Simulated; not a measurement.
**TaRu: densities and their changes**

Space group Pm-3m; the calculation finds a residual pressure of about −11 GPa at this fixed cell.

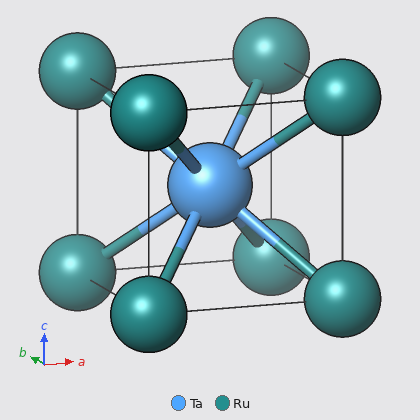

The conventional cell.

Input file:

```
crystal:
  lattice:
    - [3.187, 0.0, 0.0]
    - [0.0, 3.187, 0.0]
    - [0.0, 0.0, 3.187]
  atoms:
    - { symbol: Ta, position: [0.5, 0.5, 0.5] }
    - { symbol: Ru, position: [0.0, 0.0, 0.0] }
basis:
  ecutwfc: 420
  fft_grid_basis: typed
kpoints:
  mp_grid: { grid: [10, 10, 10] }
hamiltonian:
  xc: pbesol
scf:
  occupations: { method: gaussian, width: 0.05 }
output:
  forces: true
  stress: true
  eigenvalues: true
  bader: true
  write_density: true
  volumetric_format: npy
  elf: true
```

Command:

```sh
dft run input.yaml --threads 1 --pin off --max-ram 2560MiB --backend cpu --events-out ev --progress --plain --runs-dir out
```

The picture shows the conventional cell (a = 3.19 Å, b = 3.19 Å, c = 3.19 Å, α = 90.00°, β = 90.00°, γ = 90.00°).

These are results of an electronic-structure code, DFT PBEsol, scalar-relativistic, plane waves, PAW, not measurements.

Core electrons are frozen (PAW), so the maps are meaningful between the atoms, not at the nuclei.

Part 1: Bonding charge

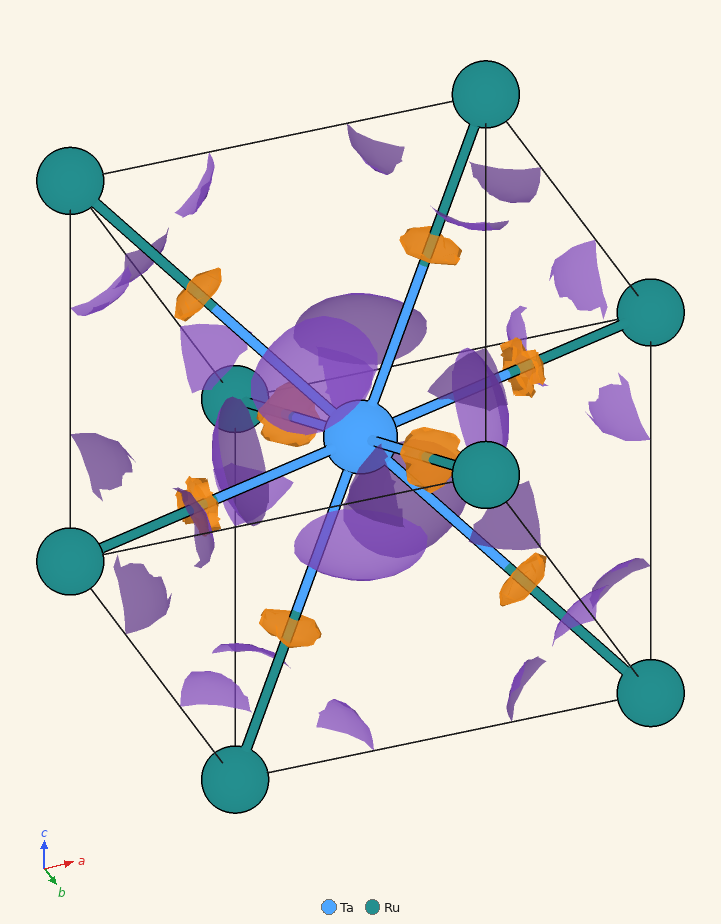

*Deformation density (self-consistent density less superposed neutral spherical atoms): orange surfaces at +0.05 and purple ones at −0.05 e/Å³, in the conventional cell seen at an oblique angle (the regions close to the nuclei are left out). Cores are masked to 1.0 Å (Ta) and 0.9 Å (Ru).*

Read the map: where is density gained and where lost?

Ru–Ta (2.76 Å): Δρ is +0.04 e/Å³ at the midpoint. Ta–Ta (3.19 Å): Δρ is +0.015 e/Å³ at the midpoint. Ru–Ru (3.19 Å): Δρ is +0.05 e/Å³ at the midpoint. Over the whole cell, outside the masked cores, the largest gain, 0.05 e/Å³, lies 1.2 Å from a ruthenium nucleus and 1.5 Å from a tantalum one, and the largest loss lies at the edge of the masked core of Ru. The rearranged charge, half the integral of |Δρ|, is about 0.34 e an atom. Bader charges: Ta +1.07 and Ru −1.07 e. Among metals such charges hang on how the charge between the atoms is shared out.

Part 2: One group of states

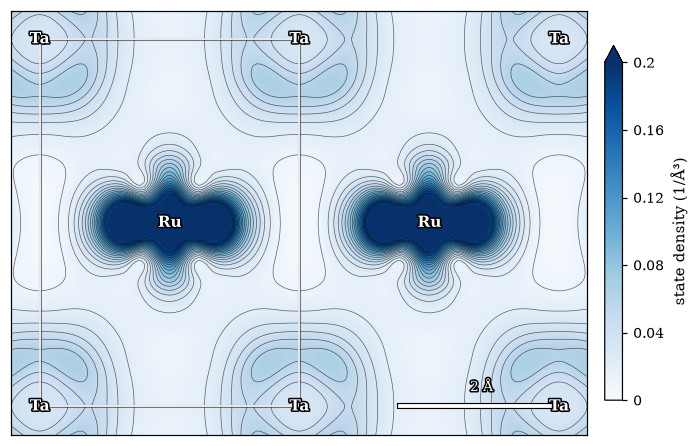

*Density of the Kohn–Sham states from −0.25 to +0.25 eV about the Fermi level (the states at the Fermi level), scaled to one electron a cell: a map on the (101̄) plane of the conventional cell.*

Which atoms and orbitals make up these states?

Löwdin projections on the PAW files' atomic orbitals give Ru 4d (50 %) and Ta 5d (45 %).
In space (atomic cells sized by Bader volumes) the density divides as Ru about 65 % and Ta about 35 %.

Part 3: Moving an atom

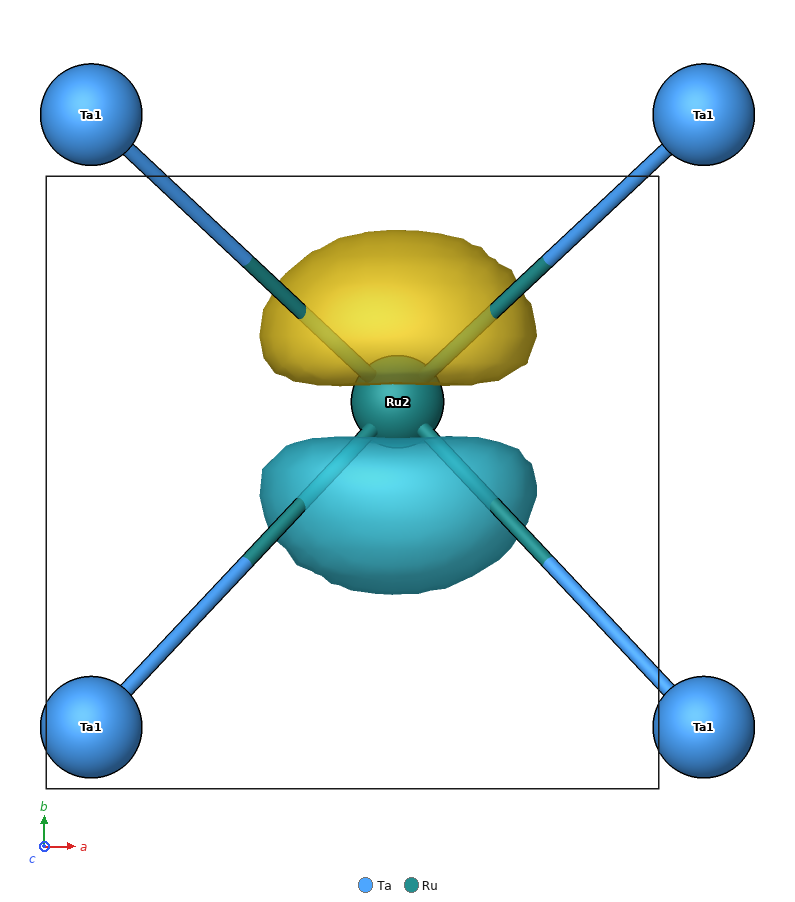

TaRu: one atom of the 2-atom cell (and its periodic copies) was moved a little. Density after less density before, yellow at +0.4 and cyan at −0.4 e/Å³, seen along the c axis; cell a = 3.19 Å, b = 3.19 Å, c = 3.19 Å, α = 90.00°, β = 90.00°, γ = 90.00°. The lobes lie largely inside the PAW sphere, where the density is a smoothed one.

Find the displaced atom and its direction.

Ru2 moved towards the yellow lobe, upwards in the picture. In the run the shift was 0.10 Å along [0 1 0] in the axes of the cell drawn.

How much does the computed force on the atom change?

The force on it changes by 0.40 eV/Å along the move, against it: a stiffness of about 4 eV/Å² for this sublattice shift.

Cost: 3 timed runs behind this (inputs of 2 atoms) needed 2 to 21 s of wall time each, on one thread of Arm Neoverse V2. The hosts were shared, so the times are rough. The program was a development build.
